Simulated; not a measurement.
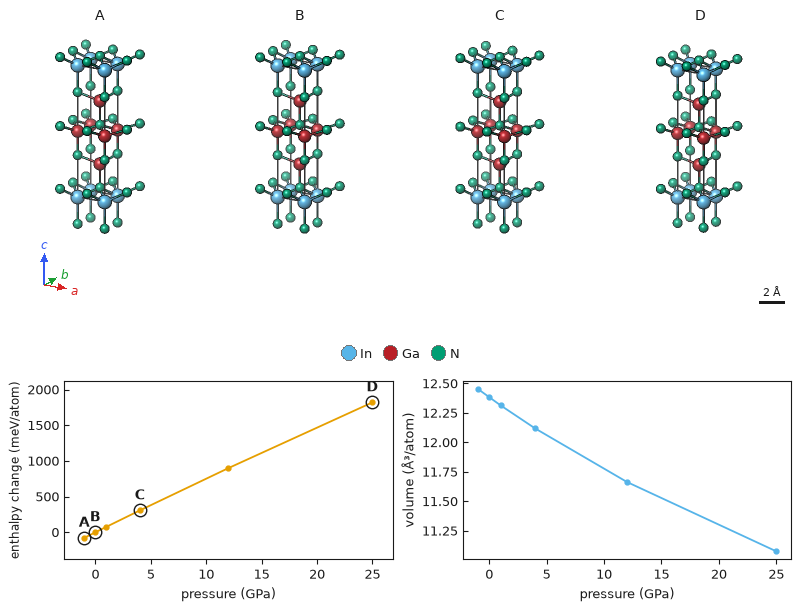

Members of a series of calculations on a crystal of InGa3N4 (set up in P3m1), marked on the first curve. Style: ball-and-stick. Shown: the cell of the calculation, slightly off an axis.

All numbers below come from an electronic-structure code, DFT r2SCAN, scalar-relativistic, plane waves, PAW. Set-up: plane-wave cutoff 500 eV; k-point mesh 12 × 12 × 4; occupations gaussian; smearing width 0.02 eV; no spin polarisation.

How does the crystal respond to pressure?

The structure is relaxed at several pressures. A (pressure −1.0 GPa): enthalpy change −77.5 meV/atom, volume 12.45 Å³ per atom. B (pressure 0.0 GPa): enthalpy change 0.0 meV/atom, volume 12.38 Å³ per atom. C (pressure 4.0 GPa): enthalpy change 306 meV/atom, volume 12.12 Å³ per atom. D (pressure 25.0 GPa): enthalpy change 1821 meV/atom, volume 11.08 Å³ per atom. The rest compares A with D. Cell: a = b 3.273 → 3.140 Å (−4.1 %), c 10.737 → 10.376 Å (−3.4 %). Volume −11.1 %. Among the bonded contacts that change: In–N 2.181 → 2.088 Å, Ga–N 1.988 → 1.907 Å, Ga–N 1.926 → 1.855 Å.

Timing: 6 of the runs behind this (inputs of 8 atoms) needed 91 s to 2.7 min of wall time each (median 2.1 min), on 2 threads of AMD EPYC 7R43 (Zen 3). Among them: r2SCAN cell relaxation, 2.7 min. The hosts were shared, and the program was a development build.
